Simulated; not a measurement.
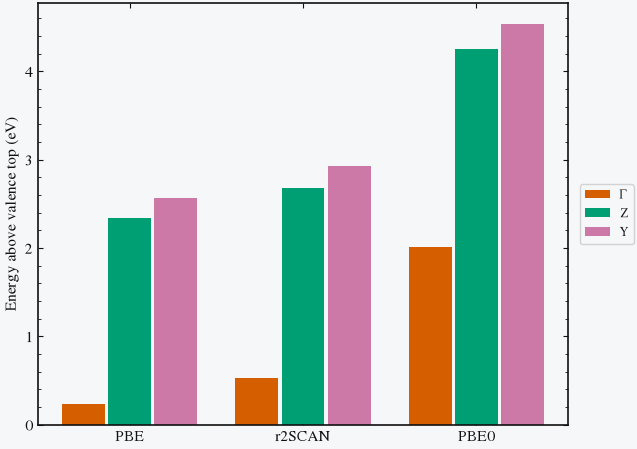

Lowest conduction level at each named k point, counted from the valence-band top at Γ, by several methods on one cell of ZnSnN2, space group Pna2_1, 16 atoms in the cell, relaxed with r2SCAN; a = 5.85 Å, b = 6.73 Å, c = 5.47 Å, α = 90.00°, β = 90.00°, γ = 90.00°. All runs are without spin-orbit coupling and carry no moments. In reduced coordinates of the cell that was run, Z is (0, 0.5, 0) and Y is (0.5, 0, 0). The cell is at 5 GPa in PBE.

| method | program | Γ (eV) | Z (eV) | Y (eV) |
| --- | --- | --- | --- | --- |
| PBE | unnamed code | 0.23 | 2.34 | 2.57 |
| r2SCAN | unnamed code | 0.53 | 2.68 | 2.93 |
| PBE0 | unnamed code | 2.01 | 4.25 | 4.54 |

Estimate the HSE06 values. It was run as: HSE06, built-in PAW set, 4×2×4 k mesh, 420 eV cutoff, fixed occupations.

Answer. HSE06 screens off the long-range part of PBE0's exact exchange, so it lies between PBE and PBE0, here 0.65 eV under PBE0 at Γ. HSE06 gives 1.36 eV at Γ, 3.53 eV at Z and 3.82 eV at Y, which is +1.13 eV from PBE at Γ.

Does HSE06 shift these levels rigidly from PBE?

Answer. The shifts are +1.13 eV at Γ, +1.19 eV at Z and +1.25 eV at Y, and at points that aren't plotted +1.29 eV (X), +1.37 eV (U), +1.25 eV (S), +1.35 eV (T) and +1.35 eV (R): over the named points that both runs hold, a spread of 0.24 eV on a mean of 1.27 eV, so one shift describes them only roughly.

How do the methods rank at Γ?

Answer. From low to high: PBE 0.23, r2SCAN 0.53, HSE06 1.36, PBE0 2.01 eV.

Settings. PBE: built-in PAW set, 4×4×6 k mesh, 420 eV cutoff, Fermi-Dirac smearing of 0.02 eV. r2SCAN: built-in PAW set, 4×4×6 k mesh, 500 eV cutoff, fixed occupations. PBE0: built-in PAW set, 4×2×4 k mesh, 420 eV cutoff, fixed occupations.

The cell comes from a database of computed structures, and whether it is the stable form of this composition wasn't checked. r2SCAN, HSE06 and PBE0: the PAW data sets were made with another functional. LDA, GGA and most meta-GGA functionals understate gaps. HSE06 and PBE0: the k mesh is coarse, so the values aren't converged, least of all with exact exchange. In reduced coordinates of the cell that was run, X is (0, 0, 0.5), U is (0, 0.5, 0.5), S is (0.5, 0, 0.5), T is (0.5, 0.5, 0) and R is (0.5, 0.5, 0.5).

Wall-clock times with 16 atoms in the input: r2SCAN single point, 23 s; PBE band structure, 29 s; PBE0 single point, 2.8 min; HSE06 single point, 2.8 min. They ran on one NVIDIA H100 GPU, with 2 threads of AMD EPYC 7R13 (Zen 3). The times give a sense of scale, and aren't a controlled comparison. The hosts were shared with other jobs. The program was a development build.
